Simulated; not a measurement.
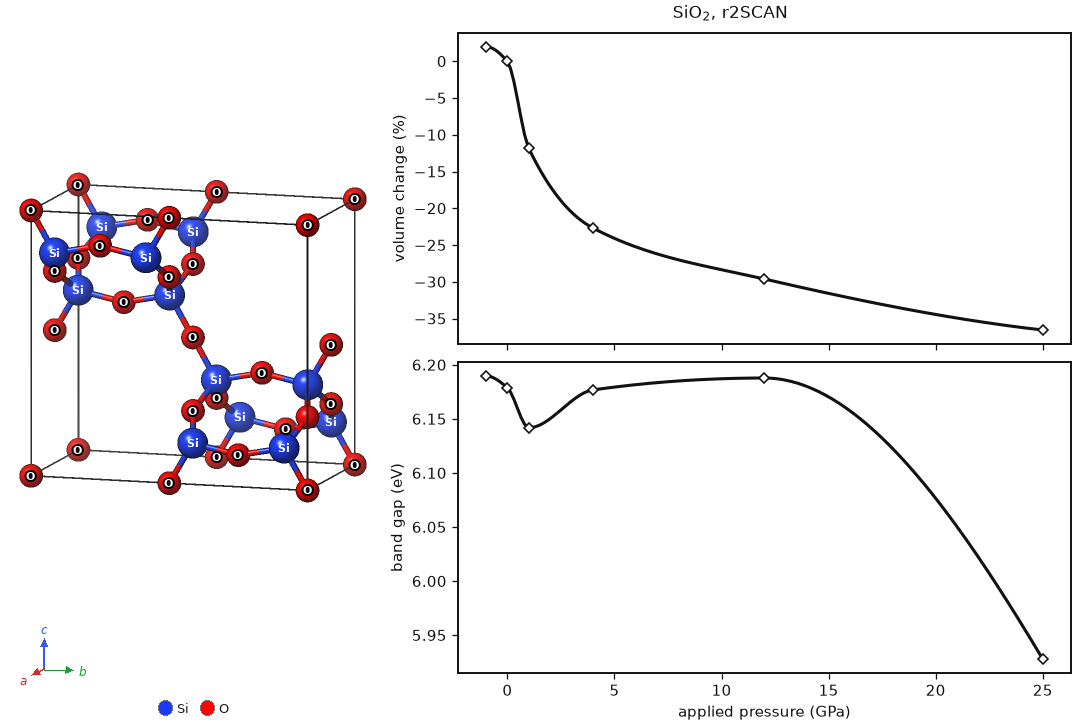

The figure shows the volume change and band gap against applied pressure for SiO₂, space group Imma (No. 74). The conventional cell is drawn beside the plot.

Cell as given: a = 7.030 Å, b = 7.030 Å, c = 7.030 Å, α = 136.18°, β = 94.42°, γ = 101.62°; 12 atoms.

Method: volume, enthalpy and cell of a crystal along a series of hydrostatic pressures at zero temperature, keeping its symmetry; changes are against the given cell; the k mesh follows the cell and the gap; plane waves with PAW datasets, Γ-centred k mesh. Level: r2SCAN, no spin polarisation.

- wave cutoff: 500 eV
- occupations: Gaussian
- k mesh at zero pressure: 6×6×6
- smearing width at zero pressure: 0.02 eV

Q: What does the volume change do across the range?

A: It falls from 2.01 % at applied pressure −1 GPa to −36.53 % at 25 GPa.

Q: Does the gap close anywhere in the range?

A: It stays open and runs from 6.190 eV at applied pressure −1 GPa to 5.928 eV at 25 GPa.

Cost: 6 timed runs behind this (inputs of 12 atoms) took 44 s to 7.3 min of wall time each (median 3.4 min), on 2 threads of AMD EPYC 9R45 (Zen 5) or Arm Neoverse V1. Among them: r2SCAN cell relaxation, 44 s. The hosts were shared with other jobs. The program was a development build.
